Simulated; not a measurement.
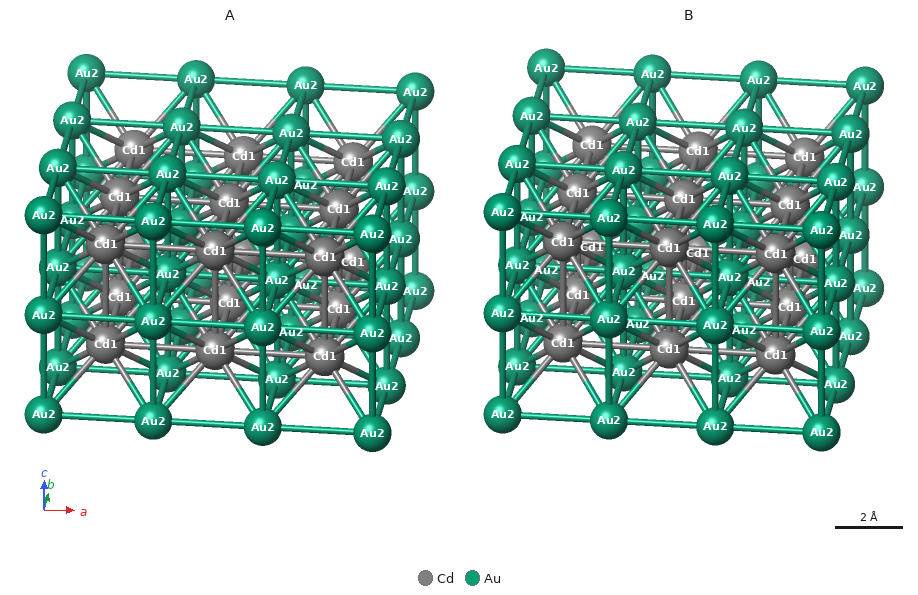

Two geometries of solid CdAu (set up in Pm-3m): one is the relaxed structure, the other was perturbed away from it. A ball-and-stick model of the cell of the calculation, repeated 3 × 3 × 2 with one cell outlined, seen from a free direction.

Computed with an electronic-structure code, DFT PBEsol, scalar-relativistic, plane waves, PAW. Set-up: plane-wave cutoff 420 eV; k-point mesh 16 × 16 × 16; occupations gaussian; smearing width 0.1 eV; no spin polarisation.

Q: Which is the distorted one, and what does the distortion cost?

A: Structure B is the perturbed one. Uniaxial strain along a, −3.0 %, is applied. The b and c axes and the atoms are relaxed. The energy changes by less than 1 meV per atom. Cell: a 3.317 → 3.218 Å (−3.0 %), b = c 3.317 → 3.370 Å (+1.6 %). Volume +0.1 %. No atom moves by more than 0.005 Å relative to the cell. Near-neighbour distances before and after: Cd–Cd 3.317 → 3.218 to 3.370 Å, Au–Au 3.317 → 3.218 to 3.370 Å. The space group (tolerance 0.01 Å) goes from Pm-3m (No. 221) to P4/mmm (No. 123).

Wall time of the runs with 2 atoms in the input, where recorded: PBEsol single point, 6.2 s; PBEsol cell relaxation, 88 s. They ran on one thread of Arm Neoverse V1. This isn't a like-for-like benchmark. The hosts were shared, and the program was a development build.
